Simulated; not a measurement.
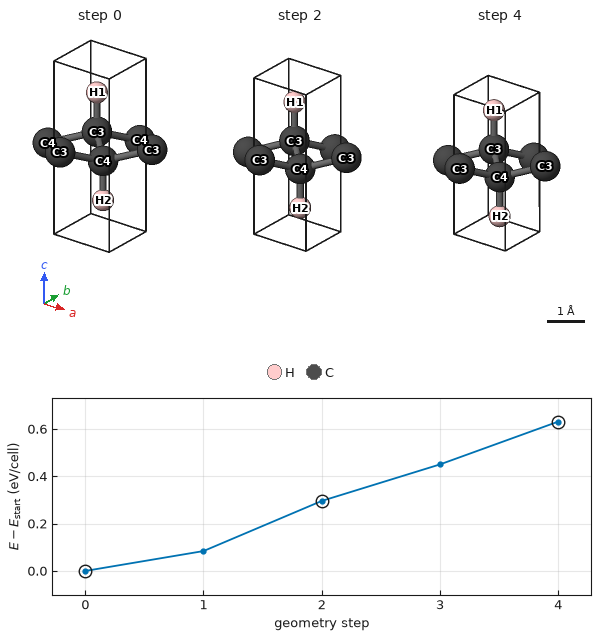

Frames of a relaxation of solid HC (set up in P-3m1) (coarse preliminary run), marked on the history of the run. The picture is a ball-and-stick view of the cell of the calculation, seen slightly off an axis.

Case: as before, with the keys of group typo set back to the reference's.

Computed with an electronic-structure code, DFT PBE, scalar-relativistic, plane waves, PAW. Set-up: plane-wave cutoff 420 eV; k-point mesh 11 × 11 × 1; occupations methfessel paxton; smearing width 0.1361 eV; no spin polarisation; cell and atoms relaxed; force threshold 0.02 eV/Å; at most 5 steps.

What happens along the run?

Answer. The relaxation stopped without meeting its thresholds, so the last structure isn't shown to be converged. It used up its limit of 5 steps. The largest moves relative to the cell, 0.25 Å, are those of H1 and H2. H2 goes along −c. By element the largest moves are H 0.25 Å, C 0.04 Å. The drawn cell changes as follows: a = b 2.528 → 2.351 Å (−7.0 %), c 4.873 → 3.927 Å (−19.4 %); the volume changes by −30.3 %. Among the contacts that change: C3–C4 1.530 → 1.427 Å. The space group stays P-3m1 (No. 164). After 4 geometry steps the energy has risen by 0.631 eV per cell of the calculation. With the target pressure of 60 GPa, the enthalpy E + pV changes by −2.434 eV per cell of the calculation. Largest force component: 0.68 eV/Å at the start, 0.89 eV/Å at the end. Pressure: 0.30 GPa at the start and 56.00 GPa at the end. From step 0 to 2: H atoms move most (0.11 Å), volume −19.9 %, energy +0.296 eV per cell of the calculation. From step 2 to 4: H atoms move most (0.15 Å), volume −13.1 %, energy +0.335 eV per cell of the calculation.

| step | E − E(0), meV/atom | largest force component, eV/Å | pressure, GPa | volume, Å³/atom |
| --- | --- | --- | --- | --- |
| 0 | 0.00 | 0.6818 | 0.30 | 6.744 |
| 1 | 21.00 | 1.0828 | 19.08 | 5.970 |
| 2 | 73.95 | 1.3441 | 37.62 | 5.405 |
| 3 | 112.53 | 1.2478 | 48.48 | 5.015 |
| 4 | 157.74 | 0.8910 | 56.00 | 4.698 |

The PBE cell relaxation behind this (4 atoms in its input) lasted 2.2 s of wall time on one thread (processor not recorded). Launch command: `dft run input.yaml --threads 1 --pin off --max-ram 1331MiB --backend cpu --events-out ev --progress --plain --runs-dir out`. The program was a development build.
